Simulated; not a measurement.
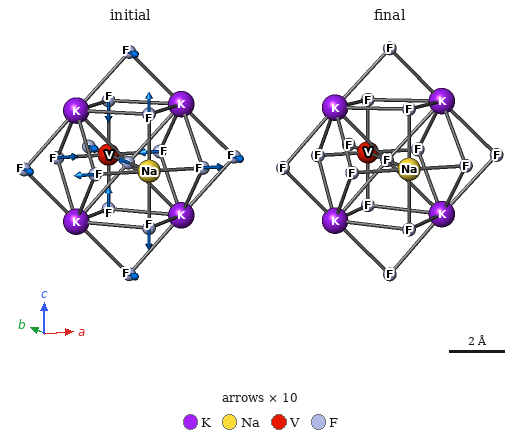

The structure of solid K₂NaVF₆ (set up in Fm-3m) (coarse preliminary run) before (left) and after (right) a relaxation, at one scale. The blue arrows give the displacements (the part carried along by the change of the cell is left out), magnified 10 times.

The picture is a ball-and-stick view of the atoms within 4.2 Å of the atom that moves most (axes of the conventional cell (4 times the calculation's cell)), seen slightly off an axis. Lengths and directions refer to the drawn axes.

Case: Li replaced by Na, relaxed.

Method: DFT PBE+U+D3(BJ), scalar-relativistic, plane waves, PAW. (plane-wave cutoff 420 eV; k-point mesh 4 × 4 × 4; occupations gaussian; smearing width 0.1 eV; U V 3.25 eV; collinear spin; cell and atoms relaxed; force threshold 0.0325 eV/Å; at most 70 steps)

> What changed between the two?

After 4 accepted moves (6 points after the start) the energy has fallen by 31.8 meV per atom. Largest force component: 1.3 eV/Å at the start, 0.0004 eV/Å at the end. Pressure: 0.02 GPa at the start and 0.07 GPa at the end. At 2 points the geometry stayed and the basis and grid were re-selected for the new cell (energy shift of 2.6 meV per atom at most each time). The largest moves relative to the cell, 0.084 Å, are those of F atoms. K and Na and V stay in place. The volume changes by +5.2 %, with a = b = c 8.234 → 8.373 Å (+1.7 %). Near-neighbour distances that change, for instance: F–Na 2.111 → 2.231 Å, K–Na 3.565 → 3.626 Å, F–K 2.912 → 2.964 Å, F–V 2.006 → 1.956 Å. Among the angles between lasting bonds that change: K–F–K 177.9° → 174.7°. The space group stays Fm-3m (No. 225).

Run time: the PBE+U+D3(BJ) cell relaxation behind this (10 atoms in its input) took 38 s on 2 threads of Arm Neoverse V1, with a peak memory of 0.56 GiB. Launch command: `dft run input.yaml --threads 2 --pin off --max-ram 5120MiB --backend cpu --events-out ev --progress --plain --runs-dir out`. The host was shared, and the program was a development build.
